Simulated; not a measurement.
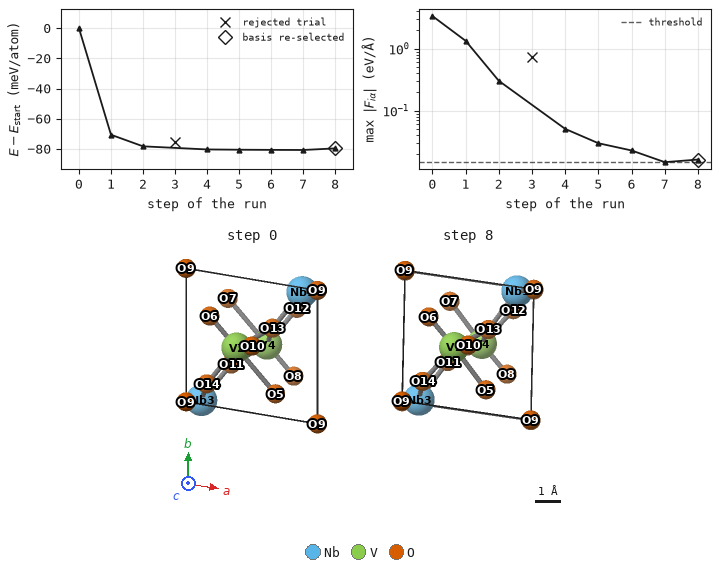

First and last geometry of a relaxation of crystalline NbVO$_{5}$ (set up in P-1), with the history of the run. The picture is a ball-and-stick view of the cell of the calculation, seen along the c axis.

Case: 2 of 4 Nb sites taken by V, cell and atoms relaxed.

Computed with DFT PBEsol, scalar-relativistic, plane waves, PAW. (plane-wave cutoff 420 eV; k-point mesh 6 × 6 × 6; occupations gaussian; smearing width 0.02 eV; collinear spin; cell and atoms relaxed; force threshold 0.015 eV/Å; at most 60 steps)

Q: Did the run converge, and what did it change?

A: The run was cut off at its time limit before it had confirmed the relaxation, so the last structure need not be the relaxed one. Over 6 accepted moves (8 points after the start) the energy falls by 79.6 meV per atom. Largest force component: 3.4 eV/Å at the start, 0.016 eV/Å at the end. The pressure goes from 1.07 to −0.11 GPa. The line search rejected the trial step at point 3 of the run, counted from 0. The SCF was repeated once at an unchanged geometry on a basis and grid sized afresh for the cell, which shifted the energy by 1.1 meV per atom at most. The largest moves relative to the cell, 0.19 Å, are those of O5 and O7. O5 goes roughly along [−3 1 0]. By element the largest moves are O 0.19 Å, Nb 0.07 Å, V 0.06 Å. The drawn cell changes as follows: a 5.558 → 5.439 Å (−2.1 %), b 5.558 → 5.441 Å (−2.1 %), c 6.355 → 6.405 Å (+0.8 %), α 100.7° → 100.5°, β 101.4° → 101.8°, γ 97.1° → 94.6°; the volume changes by −2.9 %. Near-neighbour distances that change, for instance: V2–O5 2.474 → 2.176 Å, V2–O13 1.922 → 1.844 Å, V2–O6 1.691 → 1.613 Å, Nb1–O14 1.922 → 1.997 Å. Among the angles between lasting bonds that change: O10–V2–O11 158.4° → 163.0°, Nb1–O5–V2 179.9° → 175.5°, O6–V2–O11 100.8° → 96.4°. The space group stays P-1 (No. 2). The program noted that the starting moments weren't kept. Cost: 18 min on 2 threads of Intel(R) Xeon(R) Platinum 8375C CPU @ 2.90GHz (Ice Lake) (shared host), peak memory 2.1 GiB.
